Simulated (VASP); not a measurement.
# Energy of NaCl along an even scaling of the cell

System: NaCl (Pm-3m, 2 atoms in the cell).
Method: Kohn-Sham DFT of a periodic cell, PBEsol, VASP PAW PBE potentials, recommended, no spin polarisation (VASP 6.6.1).

The 7 runs differ only in the geometry, by an even scaling of the cell at fixed fractional positions. The structure derives from a Materials Project entry.

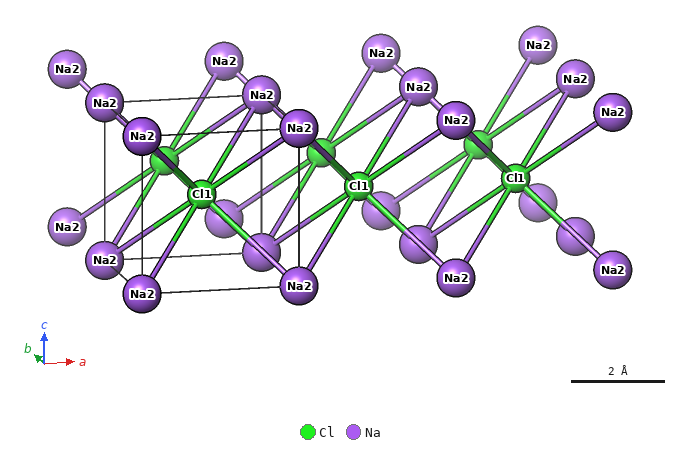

Figure 1. The structure of run 4 (ball-and-stick view of the cell of the calculation, repeated 3 × 2 × 1, seen slightly off an axis; atoms are numbered from 1 in the order of the input).

## INCAR of run 4
```
PREC = Accurate ; ENCUT = 520
EDIFF = 1E-7 ; ISMEAR = -1
SIGMA = 0.05 ; LREAL = False
LASPH = True ; NELM = 60
ALGO = Normal ; ISIF = 2
LWAVE = False ; LCHARG = False
GGA = PS ; NBANDS = 14
```

## KPOINTS of run 4
```
Automatic mesh
0
Gamma
  8 8 8
```

## POSCAR of run 4
```
NaCl
1.0
    3.5021900000      0.0000000000      0.0000000000
    0.0000000000      3.5021900000      0.0000000000
    0.0000000000      0.0000000000      3.5021900000
Cl Na
1 1
Direct
    0.5000000000      0.5000000000      0.5000000000
    0.0000000000      0.0000000000      0.0000000000
```

Command:
```bash
cat potpaw_PBE.64/Cl/POTCAR potpaw_PBE.64/Na_pv/POTCAR > POTCAR
mpirun -np 1 vasp_std > vasp.out
```

Run 2 differs from it as follows:
```diff
-    3.5021900000      0.0000000000      0.0000000000
-    0.0000000000      3.5021900000      0.0000000000
-    0.0000000000      0.0000000000      3.5021900000
+    3.4548573058      0.0000000000      0.0000000000
+    0.0000000000      3.4548573058      0.0000000000
+    0.0000000000      0.0000000000      3.4548573058
```

## Results, with one run withheld

```csv
run,volume per atom (Å³),"free energy per atom, from the lowest run given (meV)",pressure (GPa),gap on the mesh (eV)
1,20.189,0.00,0.42,4.04
2,20.619,?,?,?
3,21.048,0.77,−0.75,3.90
4,21.478,3.33,−1.23,3.84
5,21.907,7.11,−1.65,3.78
6,22.337,11.98,−2.05,3.72
7,22.766,17.82,−2.38,3.66
```

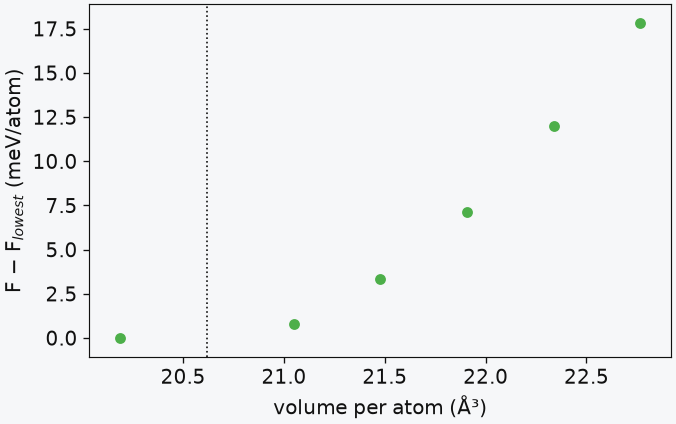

Figure 2. Free energy per atom of the runs given; the dotted line marks run 2.

What should run 2 give?

A cubic polynomial in V^(−2/3) (the Birch–Murnaghan form), fitted to the 6 runs given, misses them by at most 0.01 meV per atom. With x = V^(−2/3) − 0.12896 Å⁻², it reads F = 4.2287 − 2056.8 x + 2.2322e+05 x² + 6.2082e+05 x³ (meV per atom). At run 2 it gives −0.39 meV per atom, and the run itself gives −0.39. The slope of the fit gives a pressure −dF/dV of −0.16 GPa there, and the run prints −0.20 GPa. The fit has its minimum at 20.505 Å³ per atom, where V d²F/dV² gives 28.7 GPa: the bulk modulus at this level, since symmetry fixes the shape and the positions. The gap on the mesh goes, without turning, from 4.04 eV in run 1 to 3.66 eV in run 7; run 2 has 3.97 eV. These are gaps of this functional on this mesh, which can miss the band edges; they aren't the measured gap.

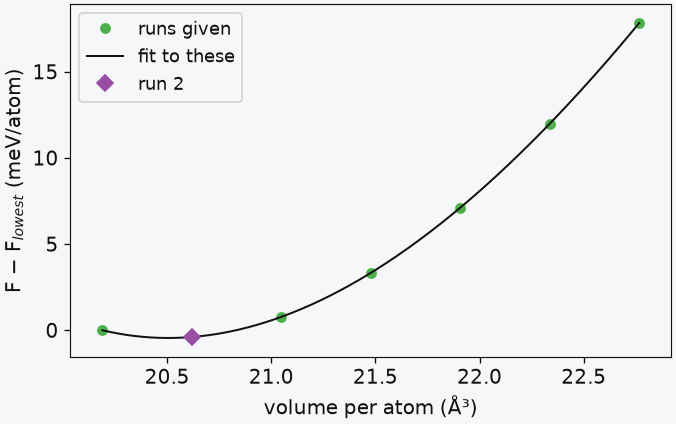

Figure 3. The fit and the withheld run.

## OSZICAR and lines of OUTCAR (run 2)
```
N       E                     dE             d eps       ncg     rms          rms(c)
DAV:   1     0.992861398467E+02    0.99286E+02   -0.68644E+03   986   0.101E+03
DAV:   2     0.110577897980E+01   -0.98180E+02   -0.90035E+02  1102   0.273E+02
DAV:   3    -0.680501675195E+01   -0.79108E+01   -0.78504E+01  1262   0.711E+01
DAV:   4    -0.693482270219E+01   -0.12981E+00   -0.12976E+00  1154   0.955E+00
DAV:   5    -0.693738370344E+01   -0.25610E-02   -0.25609E-02  1296   0.140E+00    0.222E+00
DAV:   6    -0.675686235902E+01    0.18052E+00   -0.23492E-01  1280   0.364E+00    0.149E+00
DAV:   7    -0.673152519009E+01    0.25337E-01   -0.71149E-02  1386   0.186E+00    0.982E-01
DAV:   8    -0.673056771030E+01    0.95748E-03   -0.87579E-03  1082   0.887E-01    0.391E-01
DAV:   9    -0.673034460156E+01    0.22311E-03   -0.42396E-04  1244   0.151E-01    0.192E-01
DAV:  10    -0.673035747674E+01   -0.12875E-04   -0.18452E-04  1130   0.845E-02    0.197E-02
DAV:  11    -0.673035548252E+01    0.19942E-05   -0.91405E-06  1172   0.245E-02    0.461E-03
DAV:  12    -0.673035558461E+01   -0.10209E-06   -0.68251E-07  1070   0.546E-03    0.446E-03
DAV:  13    -0.673035574091E+01   -0.15630E-06   -0.44139E-08   802   0.136E-03    0.270E-04
DAV:  14    -0.673035574193E+01   -0.10230E-08   -0.37926E-09   616   0.552E-04
   1 F= -.67303557E+01 E0= -.67303557E+01  d E =-.104892E-09
[... from OUTCAR:]
  free energy    TOTEN  =        -6.73035574 eV
  energy without entropy =       -6.73035574  energy(sigma->0) =       -6.73035574
 E-fermi :   1.6606     XC(G=0):  -8.7677     alpha+bet : -8.7951
  free  energy   TOTEN  =        -6.7303557419 eV
  energy  without entropy=       -6.7303557418  energy(sigma->0) =       -6.73035574
```

Wall time of the runs with 2 atoms in the input: PBEsol equation of state (6 runs), 10 to 15 s each; PBEsol single point, 12 s. They ran on one MPI rank of Intel Xeon Platinum 8488C (Sapphire Rapids). Each time covers all that its run computed. The hosts were shared with other jobs, which can slow a run.
